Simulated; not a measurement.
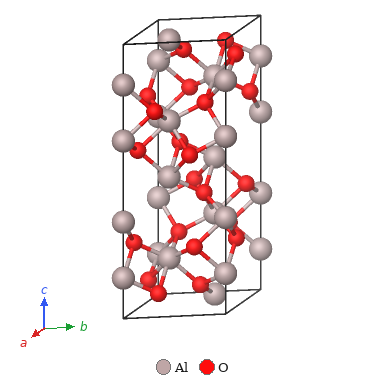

System: Al₂O₃, space group R-3c (No. 167). The picture shows the conventional cell.

Structure:
```xyz
10
Lattice="2.3869 1.3781 4.3382 -2.3869 1.3781 4.3382 0.0000 -2.7562 4.3382" Properties=species:S:1:pos:R:3 pbc="T T T"
Al    0.0000    0.0000    4.5822
Al    0.0000    0.0000    1.9251
Al    0.0000    0.0000    8.4324
Al    0.0000    0.0000   11.0895
O    -0.9268    1.3781    7.5919
O    -0.7301   -1.4917    7.5919
O     1.6568    0.1136    7.5919
O     0.9268   -1.3781    5.4228
O     0.7301    1.4917    5.4228
O    -1.6568   -0.1136    5.4228
```

Calculation: infrared-active and silent optical phonons at the zone centre of an insulator with atoms at rest in the given cell, intensity summed over the level, zero macroscopic field, imaginary frequencies are negative; PAW. Level: PBEsol, no spin polarisation.

- wave cutoff: 420 eV
- k mesh: 6×6×6
- occupations: fixed
- pressure: 0 GPa

Predict the infrared spectrum of the zone-centre phonons.

The strongest infrared line is at 556.4 cm⁻¹, followed by 383.4 (48 % of it), 425.0 (48 % of it) and 567.5 (31 % of it).

| frequency (cm⁻¹) | degeneracy | infrared ((D/Å)²/amu) |
| --- | --- | --- |
| 297.5 | 1 | 0 |
| 363.7 | 2 | 0 |
| 376.6 | 2 | 2.77 |
| 383.4 | 1 | 38.8 |
| 405.4 | 1 | 0 |
| 420.4 | 2 | 0 |
| 425.0 | 2 | 38.7 |
| 433.5 | 2 | 0 |
| 514.2 | 1 | 0 |
| 556.4 | 2 | 81.2 |
| 561.9 | 2 | 0 |
| 567.5 | 1 | 25.4 |
| 589.1 | 1 | 0 |
| 614.0 | 2 | 7.18 |
| 624.3 | 1 | 0 |
| 674.0 | 1 | 0 |
| 729.2 | 2 | 0 |
| 730.8 | 1 | 0 |

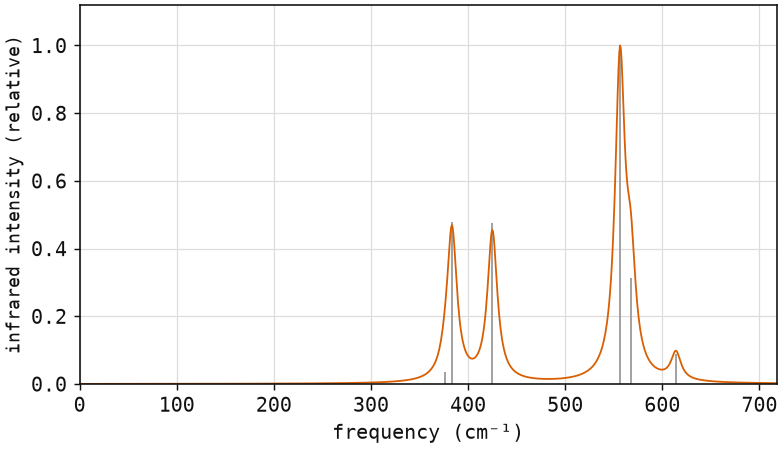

Lines are broadened by Lorentzians of 12 cm⁻¹ full width; the spectrum is scaled to its strongest line. These are zero-field (TO) frequencies; inactive modes don't show.

Run time: the PBEsol phonon run behind this needed 2.2 min on 2 threads of Intel Xeon Platinum 8488C (Sapphire Rapids), with a peak memory of 1.5 GiB. The command was `dft run input.yaml --threads 2 --pin off --max-ram 7168MiB --backend cpu --events-out ev --progress --plain --runs-dir out`. The host was shared, so the time is rough. The program was a development build.
